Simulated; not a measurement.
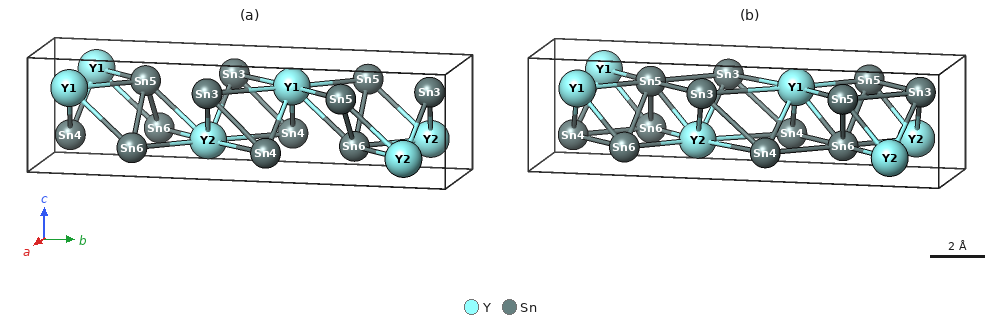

Left: a symmetric starting cell of YSn₂ (made from another compound by putting Sn in place of Pb). Right: the same structure after one change, at the same scale. Style: ball-and-stick. Shown: the conventional cell (2 times the calculation's cell), slightly off an axis. Lengths and directions refer to the drawn axes.

Theory: DFT PBE, scalar-relativistic, plane waves, PAW. Settings: plane-wave cutoff 420 eV; k-point mesh 8 × 8 × 8; occupations gaussian; smearing width 0.1 eV; no spin polarisation.

What distinguishes the right structure from the left one?

The cell is strained by −0.8 % along c, −1.7 % along b, −2.7 % along a (volume −5.1 %) and atoms are displaced by up to 0.31 Å (root mean square over those that move 0.24 Å) relative to the cell: Sn5 0.25 Å along +b, Y2 0.31 Å along −b. No relaxation follows. The starting cell wasn't computed here and needn't be at equilibrium, so the pressure needn't be due to the change alone.

And its effect?

Near-neighbour distances before and after: Sn–Y 3.266 → 2.832 Å, Sn–Sn 3.670 → 3.309 Å, Sn–Y 3.543 → 3.813 Å, Sn–Sn 3.147 → 3.278 Å. The space group stays Cmcm (No. 63). The pressure is 8.3 GPa (not all of it need come from the change, since the unchanged cell can be under pressure at this level too). The principal stresses (compression positive) are 10.5 GPa along c, 10.0 GPa along b, 4.3 GPa along a. The largest forces, 3.1 eV/Å, act on Y1 and Y2; on Y1 it points along −b. The forces point straight back along the displacements (cosine −0.99).

The PBE single point behind this (6 atoms in its input) took 22 s of wall time on one thread (processor not recorded). The program was a development build.
